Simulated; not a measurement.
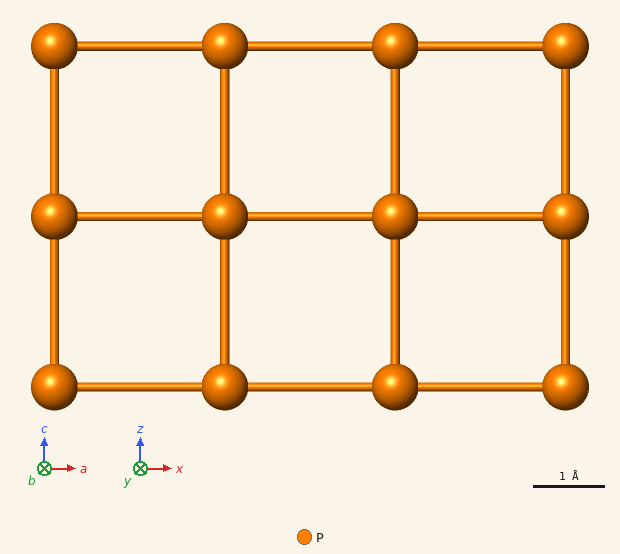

A scan of a crystal of P (Pm-3m): the cell is strained in shear in the xz plane, with the atoms kept at their fractional coordinates. x, y and z are the Cartesian axes of the input. The picture shows the reference cell. A ball-and-stick model of the cell of the calculation, repeated 3 × 4 × 2 with one cell outlined, seen along the b axis.

The calculation used DFT PBE+D3(BJ), scalar-relativistic, plane waves, PAW. (plane-wave cutoff 420 eV; k-point mesh 24 × 24 × 24; occupations gaussian; smearing width 0.15 eV; no spin polarisation). Energies (free energies at the smearing named) are counted from the relaxed crystal.

Input
```yaml
crystal:
  lattice:
    - [2.4072602648, 0.0, 0.0]
    - [0.0, 2.4072602648, 0.0]
    - [0.0, 0.0, 2.4073686085]
  atoms:
    - { symbol: P, position: [0.0, 0.0, 0.0] }
basis:
  ecutwfc: 420
kpoints:
  mp_grid: { grid: [24, 24, 24] }
hamiltonian:
  xc: pbe
  dispersion: d3bj
scf:
  occupations: { method: gaussian, width: 0.15 }
output:
  forces: true
  stress: true
  eigenvalues: true
```

Command:
```bash
dft run input.yaml --threads 1 --pin off --max-ram 2560MiB --backend cpu --events-out ev --progress --plain --runs-dir out
```

### What energies does the calculation give (the strain: −0.0600, −0.0450, −0.0300, −0.0150, 0.0000, 0.0150, 0.0225, 0.0300, 0.0375, 0.0450, 0.0525, 0.0600)?

| engineering shear strain | ΔE (meV/atom) |
| --- | --- |
| −0.0600 | 10.3 |
| −0.0450 | 5.6 |
| −0.0300 | 2.4 |
| −0.0150 | 0.6 |
| 0.0000 | 0.0 |
| 0.0150 | 0.6 |
| 0.0225 | 1.3 |
| 0.0300 | 2.4 |
| 0.0375 | 3.8 |
| 0.0450 | 5.6 |
| 0.0525 | 7.7 |
| 0.0600 | 10.3 |

Points that are alike by symmetry were computed once.

The lowest computed point lies at the strain 0.00 (0.0 meV/atom). The end points stand at 10.3 meV/atom (−0.06) and 10.3 meV/atom (0.06). The curvature at zero strain, (1/V) d²E/dε², is about 61 GPa; it is C₅₅ with clamped ions. The distortion takes the space group from Pm-3m to Cmmm. At the strain −0.06 the cell of the drawing goes a 2.407 → 2.408 Å, c 2.407 → 2.408 Å, β 90.0° → 93.4°.

The computed profile (hollow markers are points alike by symmetry):

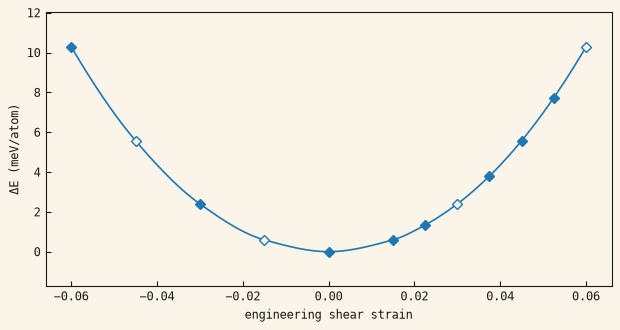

Run times: 8 of the runs behind this (PBE+D3(BJ) single point) took 5.6 to 28 s of wall time each (median 19 s), on one thread of Intel Xeon Platinum 8488C (Sapphire Rapids). The hosts were shared, so the times are rough. The program was a development build.
